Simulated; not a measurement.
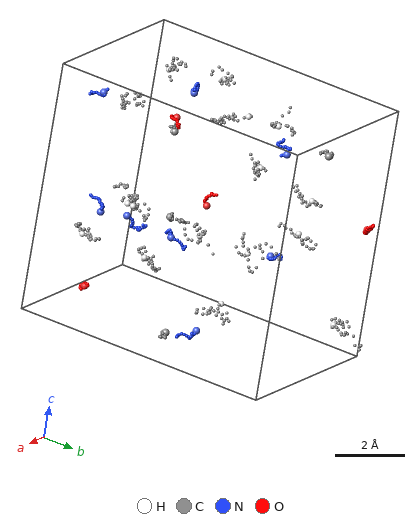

A Born-Oppenheimer molecular dynamics run of a 32-atom cell of H4CN2O, 100 fs long. It starts from the last geometry of an earlier run, with fresh velocities. Dots mark each atom's position at evenly spaced times, in the colour of its element; spheres stand at the starting positions. Seen slightly off an axis in the reduced simulation cell.

Level of theory: DFT LDA, scalar-relativistic, plane waves, PAW. Set-up: plane-wave cutoff 420 eV; k-point mesh 2 × 2 × 2; Fermi-Dirac smearing 0.05 eV; Langevin thermostat (NVT); set temperature 910 K; time step 0.5 fs; friction 0.02 per fs.

What do the traces tell about the motion?

Answer. Root-mean-square distances from the starting positions over the second half, with the common drift of all atoms taken out: H 0.57 Å, N 0.41 Å, O 0.40 Å, C 0.28 Å. The heavy atoms stay within a fraction of a molecule's size of their starting places; so short a run doesn't tell a liquid from a solid. Over the second half the temperature averages 1032 K (spread ±90 K). The potential energy in the second half lies on average 38.3 meV per atom above the first frame.

The run took 12 min on 1 thread of Intel(R) Xeon(R) 6975P-C (Granite Rapids) (shared host), peak memory 0.68 GiB.
